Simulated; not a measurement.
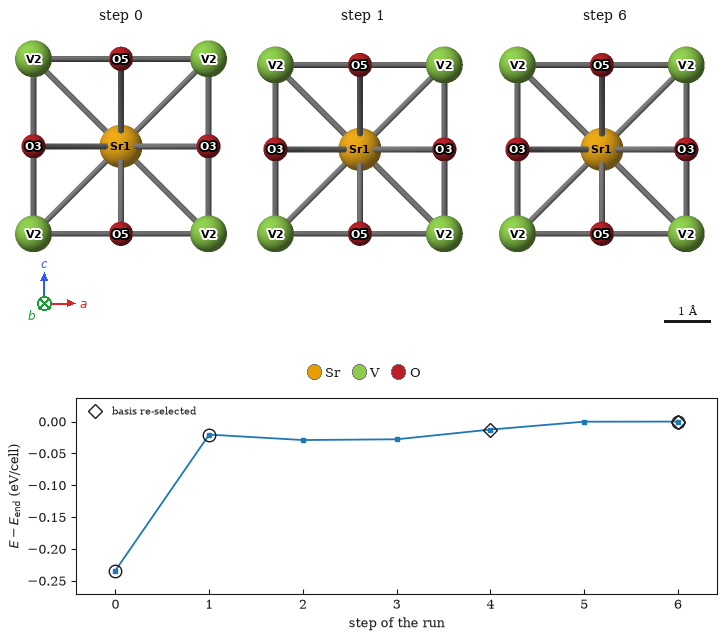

Frames of a relaxation of a crystal of SrVO$_{3}$ (set up in Pm-3m), marked on the history of the run. Style: ball-and-stick. Shown: the cell of the calculation, along the b axis.

The run lets cell and atoms move.

Method: Kohn-Sham DFT of a periodic cell, PBEsol, built-in PAW.

The input:
```yaml
crystal:
  lattice:
    - [3.8409, 0.0, 0.0]
    - [0.0, 3.8409, 0.0]
    - [0.0, 0.0, 3.8409]
  atoms:
    - { symbol: Sr, position: [0.5, 0.5, 0.5] }
    - { symbol: V, position: [0.0, 0.0, 0.0], spin: 2.0 }
    - { symbol: O, position: [0.0, 0.0, 0.5] }
    - { symbol: O, position: [0.0, 0.5, 0.0] }
    - { symbol: O, position: [0.5, 0.0, 0.0] }
hamiltonian:
  xc: pbesol
  pseudopotentials: { kind: paw }
magnetization:
  spin_polarized: true
kpoints:
  mp_grid: { grid: [7, 7, 7] }
scf:
  occupations: { method: fermi_dirac, width: 0.05 }
output:
  forces: true
  stress: true
  eigenvalues: true
relax:
  f_tol: 0.01
  max_steps: 40
  cell: { stress_tol: 0.05, p_target: 20.0 }
```

Launched with:
```bash
dft run input.yaml --threads 2 --pin off --max-ram 5632MiB --backend cpu --events-out ev --progress --plain --runs-dir out
```

> Describe the path.

Over 4 accepted moves (6 points after the start) the energy rises by 0.234 eV per cell of the calculation. With the target pressure of 20 GPa, the enthalpy E + pV changes by −0.491 eV per cell of the calculation. All forces vanish by symmetry, so only the cell relaxes. The pressure goes from −4.75 to 20.00 GPa. The SCF was repeated twice at an unchanged geometry on a basis and grid sized afresh for the cell, which shifted the energy by 15.3 meV per cell of the calculation at most. No atom moves by more than 0.005 Å relative to the cell. Cell: a = b = c 3.841 → 3.705 Å (−3.5 %). Volume −10.3 %. Among the contacts that change: Sr–V 3.326 → 3.209 Å, O–Sr 2.716 → 2.620 Å, O–V 1.920 → 1.852 Å. The space group stays Pm-3m (No. 221). The program noted that the starting moments weren't kept. Energy changes below include the shifts from bases selected anew. From step 0 to 1: volume −10.2 %, energy +0.213 eV per cell of the calculation. From step 1 to 6: energy +20.4 meV per cell of the calculation.

```json
{"step": "0", "E − E(0), meV/atom": "0.00", "pressure, GPa": "-4.75", "volume, Å³/atom": "11.333", "note": ""}
{"step": "1", "E − E(0), meV/atom": "42.66", "pressure, GPa": "20.34", "volume, Å³/atom": "10.179", "note": ""}
{"step": "2", "E − E(0), meV/atom": "40.95", "pressure, GPa": "19.94", "volume, Å³/atom": "10.194", "note": ""}
{"step": "3", "E − E(0), meV/atom": "41.19", "pressure, GPa": "20.00", "volume, Å³/atom": "10.192", "note": ""}
{"step": "4", "E − E(0), meV/atom": "44.24", "pressure, GPa": "19.42", "volume, Å³/atom": "10.192", "note": "same geometry, new basis"}
{"step": "5", "E − E(0), meV/atom": "46.71", "pressure, GPa": "20.01", "volume, Å³/atom": "10.171", "note": ""}
{"step": "6", "E − E(0), meV/atom": "46.75", "pressure, GPa": "20.00", "volume, Å³/atom": "10.171", "note": "same geometry, new basis"}
```

Limits of the set-up: only the magnetic order of this start and cell was tried (total moment 0.0 μB per cell).

Run time: the PBEsol cell relaxation behind this (5 atoms in its input) took 9.4 s of wall time on 2 threads of Intel Xeon 6975P-C (Granite Rapids), with a peak memory of 0.39 GiB. The host was shared, and the program was a development build.
